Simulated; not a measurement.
## Ag3Sb in space group Pmm2: the states at the Fermi level

```
Ag Sb
1.0
     2.99000    0.00000    0.00000
     0.00000    4.82000    0.00000
     0.00000    0.00000    5.22500
Ag Sb
3 1
Direct
  0.50000 0.00000 0.50000
  0.00000 0.50000 0.35000
  0.50000 0.50000 0.83000
  0.00000 0.00000 0.00000
```

These are results of DFT PBE, scalar-relativistic, plane waves, PAW; levels and slopes on a dense k mesh at the converged density, not measurements. No spin polarisation. The levels come from a k mesh of 26×16×16 points. Cell and positions as given, without relaxation (residual pressure 6 GPa).

Part 1: The sheets

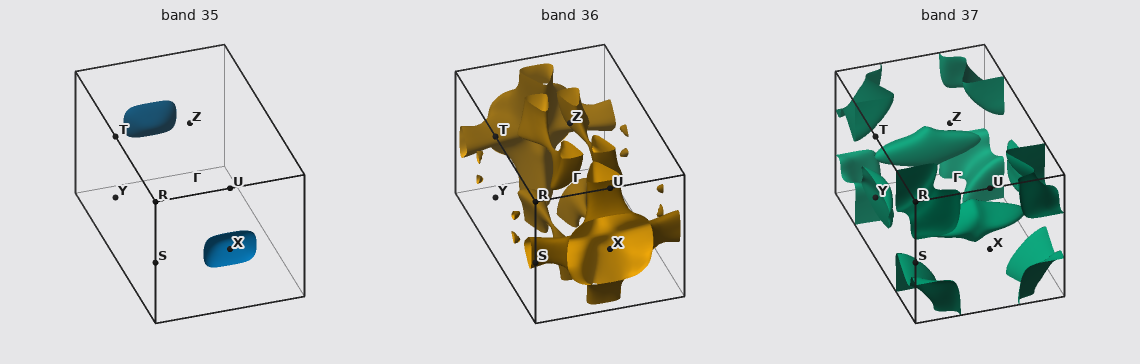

The figure shows the computed Fermi surface of this crystal. Each panel holds one band. The brighter face of a sheet looks towards empty states.

Question: Summarise the topology of this Fermi surface.

Answer: Three bands cross the Fermi level; this is a three-dimensional metal.

Band 35: one hole pocket centred at X (0.59 % of the zone).
Band 36: two hole pockets in a ring or shell around points on the T–Z line (each 1.7 % of the zone), an open sheet between a filled part that runs through the repeated zones in all directions and an empty one that does so in two and specks under 0.04 % of the zone, which the mesh doesn't resolve and which may come from the interpolation.
Band 37: one electron pocket centred at R (9.3 % of the zone), two electron pockets on the Γ–X line (each 1.1 % of the zone) and one electron pocket centred at Y (0.91 % of the zone).
A pocket cut by a face of the zone is counted once with the part on the opposite face.

Part 2: Weight on the atoms

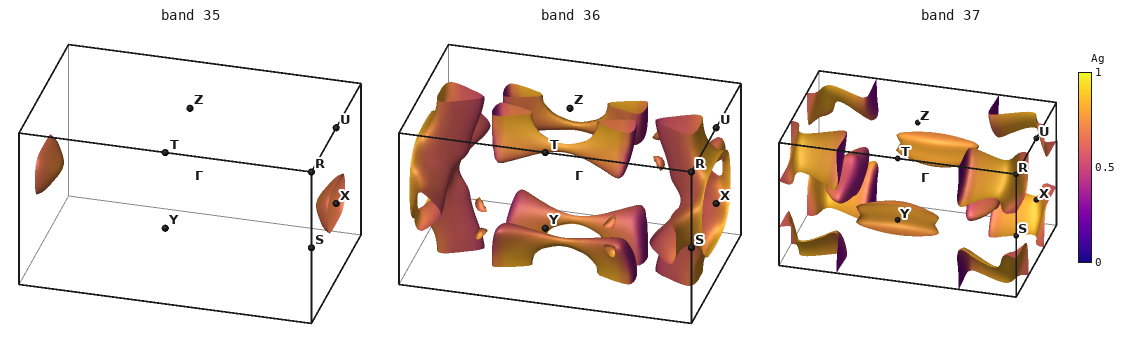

Fermi surface of this crystal, coloured by the weight of the states on Ag (Voronoi cells).

Question: How much Ag character do the sheets have, and what else?

Answer: Band 35: Ag (70 %) and Sb (30 %). Band 36: Ag (67 %) and Sb (33 %). Band 37: Ag (69 %) and Sb (31 %).

Part 3: Quantum oscillations

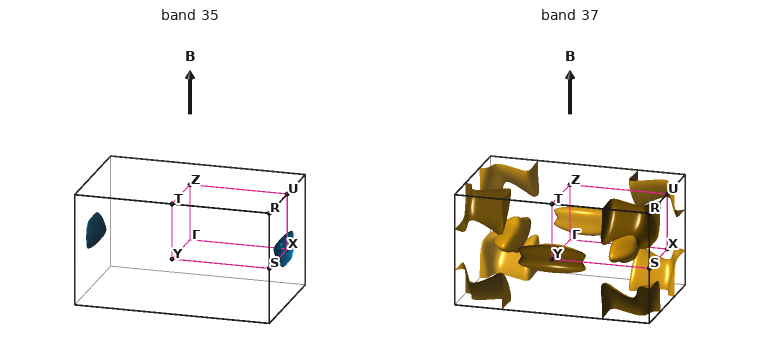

Bands of this crystal with a closed pocket at the Fermi level (other bands may have more); the arrow B points along [001]. Each panel holds one band. The brighter face of a sheet looks towards empty states. Conventional cell: a = 2.99 Å, b = 4.82 Å, c = 5.22 Å, α = 90.00°, β = 90.00°, γ = 90.00°.

Question: Estimate the largest cross-section normal to [001], and the quantum-oscillation frequency for a field along [001], of the pocket of band 35 at X, the pocket of band 37 at R and the pocket of band 37 at Y.

Answer: The hole pocket of band 35 at X: about 0.091 Å⁻², so F = ħA/2πe ≈ 0.95 kT; it holds 0.012 holes per cell. The electron pocket of band 37 at R: about 0.61 Å⁻², so F = ħA/2πe ≈ 6.4 kT; it holds 0.19 electrons per cell. The electron pocket of band 37 at Y: about 0.12 Å⁻², so F = ħA/2πe ≈ 1.3 kT; it holds 0.018 electrons per cell.

Spin-orbit coupling is left out; with Ag and Sb it can split, shift or remove sheets. Necks and pockets thinner than about two mesh steps aren't resolved, so separate pockets may in truth be joined.

Cost: 5.4 min on 1 thread of Arm Neoverse V2, on a shared host, peak memory 1.6 GiB.
